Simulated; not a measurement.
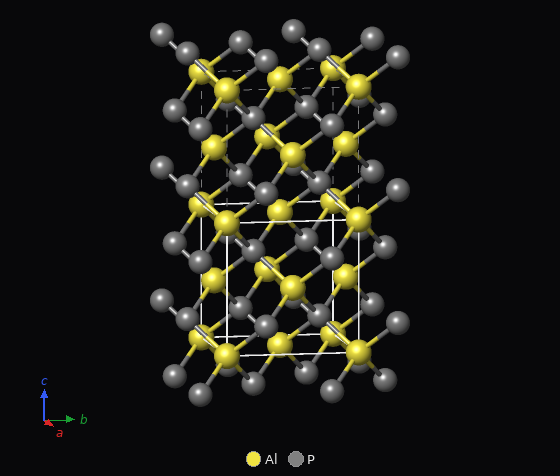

System AlP (space group F-43m, No. 216); source of the atomic positions: the input geometry of an electronic-structure calculation (not necessarily at equilibrium).

Bonds are taken as Al–P below 2.7 Å; no other contact counts. Atoms with one bond or none are removed and atoms with two bonds are replaced by edges, until no such atom is left.

**What kind of net remains, and which atoms are its nodes?**

A uninodal 4-connected, three-periodic net: Al and P are 4-connected nodes.

**Which named net is it?**

It is the dia net, known from diamond, zinc blende and cristobalite.

**Is the net interpenetrated?**

It is a single net, without interpenetration.

**How many nodes does the smallest cycle have?**

Six.

The simplified net, drawn on the atoms' positions. Nodes are coloured by element. Edges to nodes outside the piece are drawn as stubs.

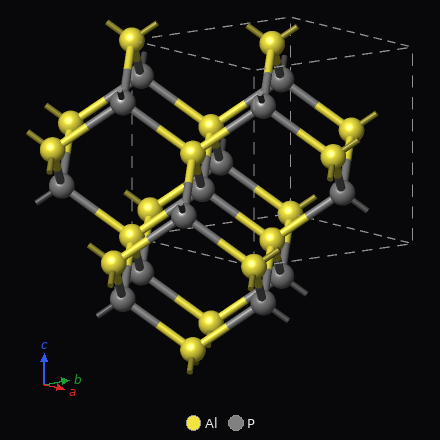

Cost: a run of the PBE single point behind this (32 atoms in its input) took 3.9 s (wall time) on 4 threads of Arm Neoverse V1, with a peak memory of 0.92 GiB. The host was shared, so the time is rough. The program was a development build.
